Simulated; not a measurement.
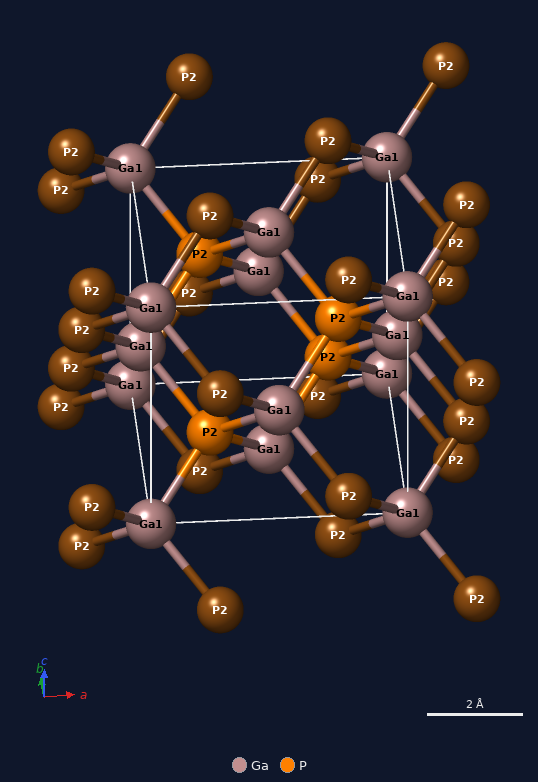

**Figure 1.** The structure (ball-and-stick view of the cell 4 times as large as that of the calculation, set on its symmetry axes, seen at an oblique angle; neighbours outside the cell are drawn fainter; atoms are numbered from 1 in the order of the input). Near neighbours in the crystal (not all of them lie inside the picture): Ga has 4 P at 2.37 Å; P has 4 Ga at 2.37 Å.

**Mending a single-point calculation on GaP**

System: GaP (2 atoms in the cell).
Method of run A: DFT, PBEsol, plane waves, PAW.

The structure derives from an entry of the Crystallography Open Database. Text and figures count atoms from 1; the logs count them from 0 in places.

## The input, run A
```yaml
crystal:
  lattice:
    - [0.0, 2.7372337324, 2.7372337324]
    - [2.7372337324, 0.0, 2.7372337324]
    - [2.7372337324, 2.7372337324, 0.0]
  atoms:
    - { symbol: Ga, position: [0.0, 0.0, 0.0] }
    - { symbol: P, position: [0.75, 0.75, 0.75] }
basis:
  ecutwfc: 420
kpoints:
  mp_grid: { grid: [8, 8, 8] }
hamiltonian:
  xc: pbesol
scf:
  max_iter: 50
output:
  forces: true
  eigenvalues: true
  stress: true
```

Command:
```bash
dft run input.yaml --threads 1 --pin off --max-ram 3072MiB --backend cpu --events-out ev --progress --plain --runs-dir out
```

Hardware: 1 thread of Intel Xeon (Granite Rapids), 32 GiB of memory available, shared host.

## Output (run A)
```
Error: YAML parse error: `scf.occupations.method` is required: fixed only where the cell keeps a band gap throughout the run, explicit beside scf.occupations.values (under evaluate: without them), else a smearing such as fermi_dirac (scf.occupations.width is optional; its entry in the input reference gives the default)
```

Question: What should be changed in this input?

Answer: A setting was made wrong on purpose: no occupation method (`scf.occupations`). The program refused the input: “YAML parse error: `scf.occupations.method` is required: fixed only where the cell keeps a band gap throughout the run, explicit beside scf.occupations.values (under evaluate: without them), else a smearing such as fermi_dirac (scf.occupations.width is optional; its entry in the input reference gives the default)”

A run of the same system that converges differs from this input as follows (lines with − go, lines with + come):
```diff
-  max_iter: 50
+  occupations: { method: fixed }
```

## Output, shortened to warnings, some set-up lines, iterations and results (run B)
```
Basis set: ecut = 420 eV, 821 PW (Γ), exchange–correlation on 54×54×54 points (8 copies of the dense FFT grid, shifted against one another)
Symmetry: 24 space group operations
k-points: 29 of 512 (time reversal used)
Initial density: superposition of atomic densities (neutral atoms: chi_scale 0, normalization atom), corrected by the library's trained network
[...]
SCF iter   1: F=—  HF=-4484.055657 eV  |F-HF|=—  |Δ(HF+E_count)|=         —  Δρ=4.43e-3  dr2=1.33e-2  ethr=1.77e-3  ⟨swp⟩=5.0  Hψ=1991  notcnv=0  defer=50
SCF iter   2: F=—  HF=-4484.050829 eV  |F-HF|=—  |Δ(HF+E_count)|=   4.83e-3  Δρ=1.67e-3  dr2=9.60e-4  ethr=7.40e-5  ⟨swp⟩=2.7  Hψ=767  notcnv=0  defer=56
SCF iter   3: F=—  HF=-4484.050679 eV  |F-HF|=—  |Δ(HF+E_count)|=   1.51e-4  Δρ=5.09e-4  dr2=1.21e-4  ethr=5.33e-6  ⟨swp⟩=2.7  Hψ=734  notcnv=0  defer=55
SCF iter   4: F=—  HF=-4484.050655 eV  |F-HF|=—  |Δ(HF+E_count)|=   2.35e-5  Δρ=2.49e-4  dr2=1.82e-5  ethr=6.74e-7  ⟨swp⟩=2.0  Hψ=692  notcnv=0  defer=51
SCF iter   5: F=—  HF=-4484.050661 eV  |F-HF|=—  |Δ(HF+E_count)|=   5.88e-6  Δρ=3.77e-5  dr2=3.27e-7  ethr=1.01e-7  ⟨swp⟩=2.0  Hψ=472  notcnv=0  defer=47
SCF iter   6: F=-4484.050661 eV  HF=-4484.050661 eV  |F-HF|=1.21e-8  |Δ(HF+E_count)|=   3.75e-7  Δρ=7.41e-6  dr2=1.33e-8  ethr=5.56e-10  ⟨swp⟩=9.3  Hψ=2367  notcnv=0
SCF 1 converged in 6 iterations: F = -4484.050661 eV  dr2 = 1.33e-8
SCF converged after 6 iterations
Free energy (F): -4484.050661 eV
Harris-Foulkes:  -4484.050661 eV  (|F-HF|=1.21e-8)
Internal energy: -4484.050661 eV  (E = F + TS)
E sigma→0 (E₀):  -4484.050661 eV
Fermi energy:    6.829592 eV
--- Per-component energies (eV) ---
  E_band       = -62.723951
  E_kinetic    = 185.672441
  E_local      = -2210.580402  (includes V_loc(G=0)·N_el)
  E_nonlocal   = 460.090792
  E_hartree    = 1019.951853
  E_xc         = -129.426952
  E_vxc        = -118.696013  (∫ρ·V_xc dr)
  E_paw        = -2503.769240  (= ΣΔE_a)
  E_vpaw       = -419.110715  (= ΣTr[D̂ρ^β])
  E_aug_tail   = -0.000101  (compensation charges beyond the density's cutoff)
  E_ewald      = -1306.898125
  E_core_change = 0.909074  (= ΣΔE_core)
  E_smearing   = -0.000000  (= −TS)
  E_closure    = -0.000000  (closes the sum)
  Σ components = -4484.050661   (vs F -4484.050661, Δ=0.00e0)
--- Forces (eV/Å), atoms counted from 1 ---
  atom   1  Ga    -0.00000000     0.00000000     0.00000000
  atom   2  P      0.00000000    -0.00000000    -0.00000000
  max |Σ_I F_I| component: 9.25e-17 eV/Å
--- Stress (GPa, compression-positive) ---
       -1.610829       0.000000      -0.000000
        0.000000      -1.610829       0.000000
        0.000000       0.000000      -1.610829
  P = ⅓ Tr σ = -1.6108 GPa (-16.108 kbar)
```

## The two runs side by side

```tsv
quantity	run A	run B
outcome	refused	converged
free energy per atom (eV)	–	−2242.0253
gap on the mesh (eV)	–	1.54
pressure (GPa)	–	−1.61
volume per atom (Å³)	–	20.51
largest force (eV/Å)	–	0.000
SCF iterations	–	6
irreducible k-points	–	29
plane waves at Γ	–	821
```
